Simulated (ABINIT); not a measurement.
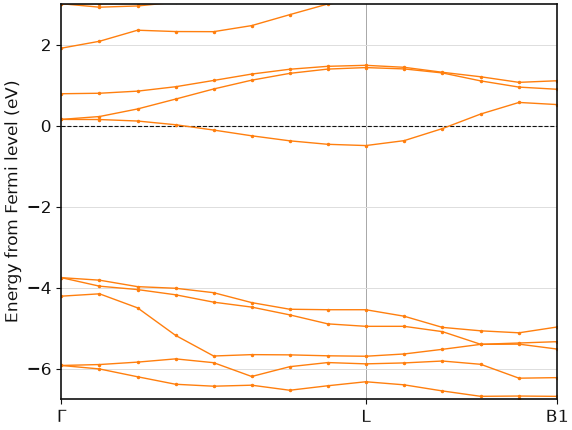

Band structure of NaTiO₂, space group R-3m, 4 atoms in the primitive cell (a = 3.013 Å, c = 16.197 Å (hexagonal axes)). Level of theory: PBEsol, JTH PAW PBE v2.0, no spin polarisation, no spin-orbit coupling, 10×10×10 k mesh, 1088 eV cutoff, Fermi-Dirac smearing of 0.05 eV; code ABINIT. Energies are counted from the Fermi level.

A metal: 1 band crosses the Fermi level along this path. Bands cross the Fermi level on every line of the path. At L the nearest levels lie 0.49 eV below and 1.44 eV above the Fermi level.

The PAW data sets were made with another functional. An odd number of electrons without spin polarisation forces a metal; a magnetic or distorted state may lie lower. Semilocal functionals often make such compounds metallic where correlation or magnetic order opens a gap, which also shifts bond lengths. The cell is at −3 GPa in this functional. The cell comes from a database of computed structures, and whether it is the stable form of this composition wasn't checked. Bands are joined in order of energy, so crossings between the computed points show as kinks or gaps. In reduced coordinates of the cell that was run, L is (0.5, 0, 0) and B1 is (0.5, 0.184, −0.184).

Run time: the PBEsol band structure behind this (4 atoms in its input) took 14 min on one thread of AMD EPYC 9R45 (Zen 5). Launch command: `abinit run.abi > log 2>&1`. The host was shared, so the time is rough.
